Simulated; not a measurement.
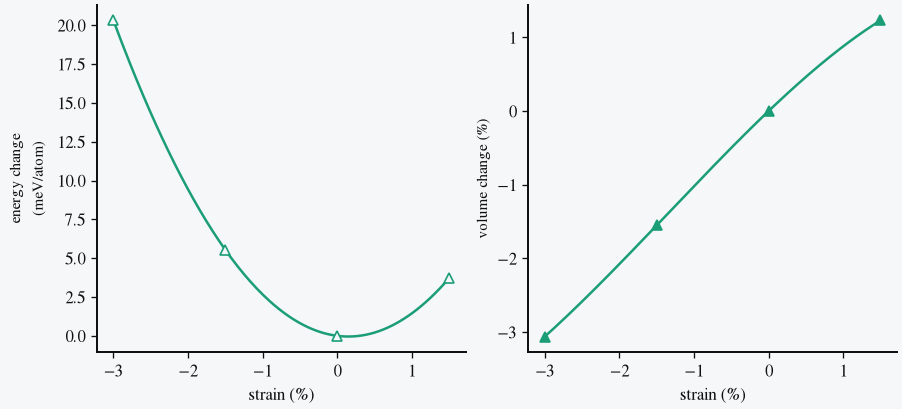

The figure shows the energy change and volume change against strain for Zr₂Ga, space group I4/mcm (No. 140).

Cell as given: a = 6.625 Å, b = 6.625 Å, c = 5.388 Å, α = 90.00°, β = 90.00°, γ = 90.00°; 12 atoms.

Computed with an electronic-structure code: energy, stress and cell of a relaxed crystal along a series of strains, atoms and what the cell freedom names relaxed within the symmetry; plane waves with PAW datasets, Γ-centred k mesh; energies extrapolated to zero smearing. Level: PBEsol, no spin polarisation.

wave cutoff 420 eV; k mesh 6×6×8; occupations Gaussian; smearing width 0.1 eV; strain kind biaxial in the ab plane; cell freedom length and tilt of c free.

The numbers behind the figure:

| strain (%) | energy change (meV/atom) | volume change (%) |
| --- | --- | --- |
| −3.0 | 20.31 | −3.06 |
| −1.5 | 5.54 | −1.55 |
| 0.0 | 0.00 | 0.00 |
| 1.5 | 3.70 | 1.23 |

Limits of the calculation: given cell holds a small stress on this mesh.

Wall-clock times with 12 atoms in the input: PBEsol single point, 69 s; PBEsol cell relaxation (3 runs), 3.9 to 5.3 min each. They ran on one thread of Arm Neoverse V2. The times give a sense of scale, and aren't a controlled comparison. The hosts were shared, so the times are rough. The program was a development build.
